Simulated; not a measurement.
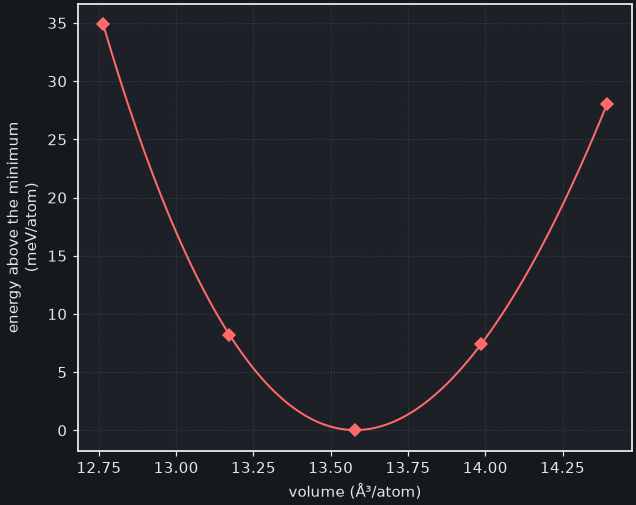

The figure shows the energy above the minimum against volume.

Computed with an electronic-structure code: third-order Birch-Murnaghan fit to density functional energies at scaled volumes of the given relaxed cell, shape and atoms relaxed at each volume (as far as symmetry leaves them free); energies count from the fitted minimum; plane waves with PAW datasets, Γ-centred k mesh. Level: PBE, no spin polarisation.

For which of these solids was it computed?
A. TiAl₃, I4/mmm (No. 139)
B. CsBr, Pm-3m (No. 221)
C. Si₂Mo, I4/mmm (No. 139)
D. Nb₃Sn, Pm-3n (No. 223)

C, Si₂Mo: energy above the minimum from 0.0 meV/atom to 34.9 meV/atom, V0 13.58 Å³/atom, B0 204 GPa. The others give: TiAl₃, energy above the minimum from 0.0 meV/atom to 20.9 meV/atom, V0 15.93 Å³/atom, B0 106 GPa; Nb₃Sn, energy above the minimum from 0.0 meV/atom to 38.0 meV/atom, V0 18.81 Å³/atom, B0 162 GPa; CsBr, energy above the minimum from 0.0 meV/atom to 6.7 meV/atom, V0 42.3 Å³/atom, B0 12.2 GPa.

Cost: 20 of the runs behind this (inputs of 2 to 8 atoms) needed 1.5 s to 1.7 min of wall time each (median 41 s), on 1 to 2 threads of various AMD EPYC, Arm Neoverse and Intel Xeon processors. The hosts were shared, so the times are rough. The program was a development build.
